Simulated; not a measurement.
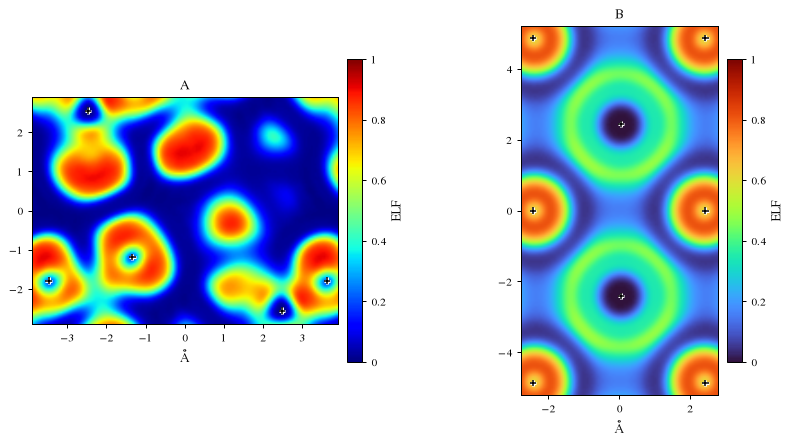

The ELF of 2 systems, each on a plane through atoms (crosses mark nuclei in the plane).

Level of theory: Kohn-Sham DFT of a periodic cell, PBEsol, built-in PAW.

System 1: CO$_{2}$, the (111) plane of the conventional cell. Space group I-42d; a cell that goes back to a database of computed crystals (as listed there, or changed since), not necessarily the ambient phase.

System 2: YbSn$_{3}$, the (100) plane of the conventional cell. Space group P1; changed on purpose from its base cell (atoms moved at random by about 0.05 A); computed pressure about −6 GPa in this cell; no Hubbard U on the f states and no spin–orbit coupling; the program warned that a starting moment wasn't kept; spin-polarised, but the moments vanished.

```
CELL_PARAMETERS angstrom
4.86100 0.00000 0.00000
0.00000 4.86100 0.00000
0.00000 0.00000 4.86100
ATOMIC_POSITIONS crystal
Yb 0.00182 0.99546 0.99583
Sn 0.50484 0.50068 0.98671
Sn 0.50550 0.99637 0.49789
Sn 0.99835 0.50553 0.49769
```

Which map belongs to which system?

Answer. Panel A is system 1, CO$_{2}$: the plane holds O and C. C–O (1.39 Å): the ELF peaks at about 0.85 between the atoms; a shared but strongly polarised pair. Panel B is system 2, YbSn$_{3}$: the plane holds Yb and Sn. Yb–Sn (3.40 Å): the ELF is about 0.25 at the midpoint and 0.10 at its lowest between the atoms (no localised pair shows between them).

Wall time of the runs: PBEsol cell relaxation (6 atoms), 35 s on 2 threads of Arm Neoverse V1; PBEsol single point (4 atoms), 2.1 min on one thread of Intel Xeon at 2.3 GHz. Launch command of the longer: `dft run input.yaml --threads 1 --pin off --max-ram 3584MiB --backend cpu --events-out ev --progress --plain --runs-dir out`. This isn't a like-for-like benchmark. The hosts were shared, so the times are rough. The program was a development build.
